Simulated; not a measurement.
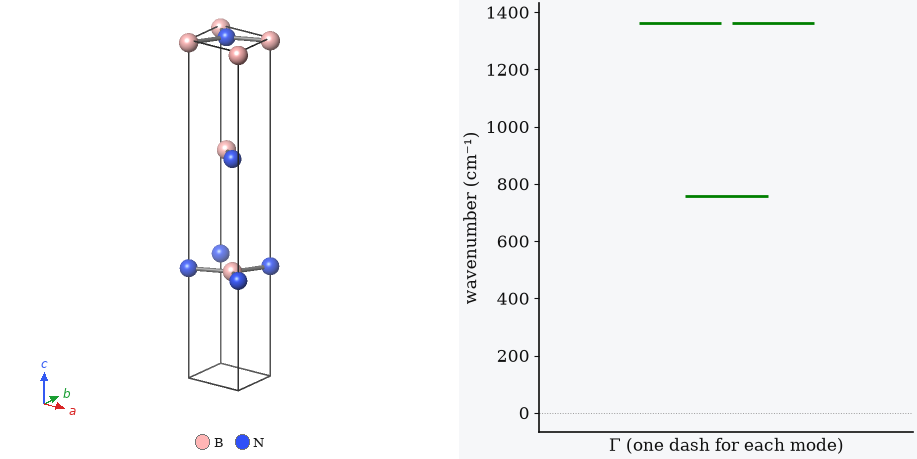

Plotted: zone-centre optical phonon frequencies (the three acoustic modes are left out) for BN, space group R3m (No. 160). The conventional cell is drawn beside the plot.

Starting cell:
```
CELL_PARAMETERS angstrom
2.49422 0.00154 -0.22289
-1.23848 2.16503 0.22286
-0.93432 -0.90562 3.55297
ATOMIC_POSITIONS crystal
B 0.99088 0.99134 0.99361
N 0.65727 0.32454 0.99319
```

How it was computed, with an electronic-structure code: harmonic phonon frequencies at the zone centre with atoms at rest in the given cell, without the long-range term of polar modes, the three translations left out, imaginary frequencies are negative; plane waves with PAW datasets, Γ-centred k mesh. Level: PBEsol, no spin polarisation.

- wave cutoff: 420 eV
- k mesh: 12×12×12
- occupations: fixed
- pressure: 0 GPa
- phonon method: linear response

This calculation gives: highest mode 1362.8 cm⁻¹ and lowest optical mode 756.3 cm⁻¹.

Now the cell is compressed by 11.5 % in volume, to 8.41 Å³/atom, with shape and atoms relaxed (pressure 3 GPa against 0). Predict the effect.

The highest mode rises from 1362.8 to 1376.7 cm⁻¹ (+1.0 %) and the lowest optical mode falls from 756.3 to 730.3 cm⁻¹ (−3.4 %). The shift of the highest mode amounts to a Grüneisen parameter of 0.08.

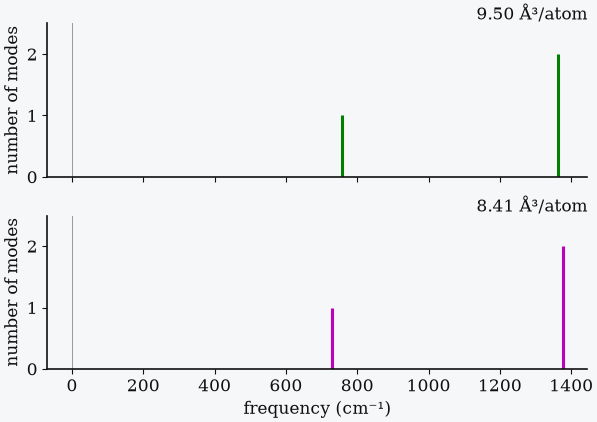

The two results together.

For 9.50 Å³/atom, limits of the calculation: structure snapped to symmetry; symmetry narrowed by fft grid.

For 8.41 Å³/atom, limits of the calculation: symmetry narrowed by fft grid.

Cost: of two timed runs behind this (PBEsol phonon), the shorter took 43 s of wall time and the longer 48 s, on one thread of Intel Xeon 6975P-C (Granite Rapids). Launch command: `dft run input.yaml --threads 1 --pin off --max-ram 3072MiB --backend cpu --events-out ev --progress --plain --runs-dir out`. The hosts were shared, so the times are rough. The program was a development build.
